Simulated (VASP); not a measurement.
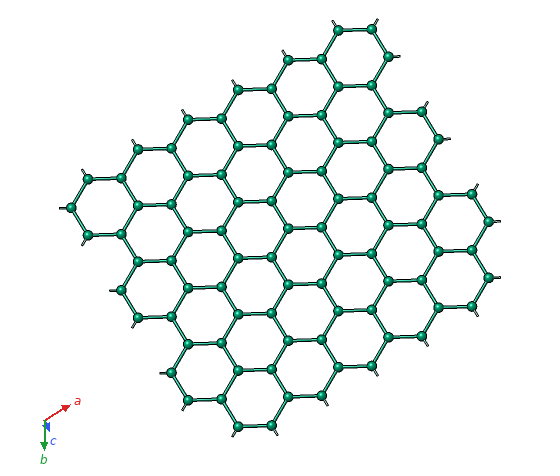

The picture shows a finite piece of the underlying net of a crystal structure, nodes on the atoms' positions. Nodes are coloured by topological kind. One layer is drawn. Edges to nodes outside the piece are drawn as stubs.

**What net is this?**

A uninodal 3-connected, two-periodic (layers) net. It is the hcb net, known from graphene.

**Give point symbol and coordination sequence.**

6³, sequence 3, 6, 9, 12, 15.

Origin of the net. ThSi2 (space group P6/mmm, No. 191). Coordinates: an entry of the Crystallography Open Database, as set up for an electronic-structure calculation. Bonds are taken as Si–Si below 2.6 Å; Th is left out of the net, as the electropositive filling of the structure. Simplification: prune 0- and 1-connected atoms, fold 2-connected ones into links. Si is a 3-connected node.

Cost: the PBE single point behind this (3 atoms in its input) took 42 s on one MPI rank of Intel Xeon Platinum 8488C (Sapphire Rapids). The command was `mpirun -np 1 vasp_std > vasp.out`. The host was shared, so the time is rough.
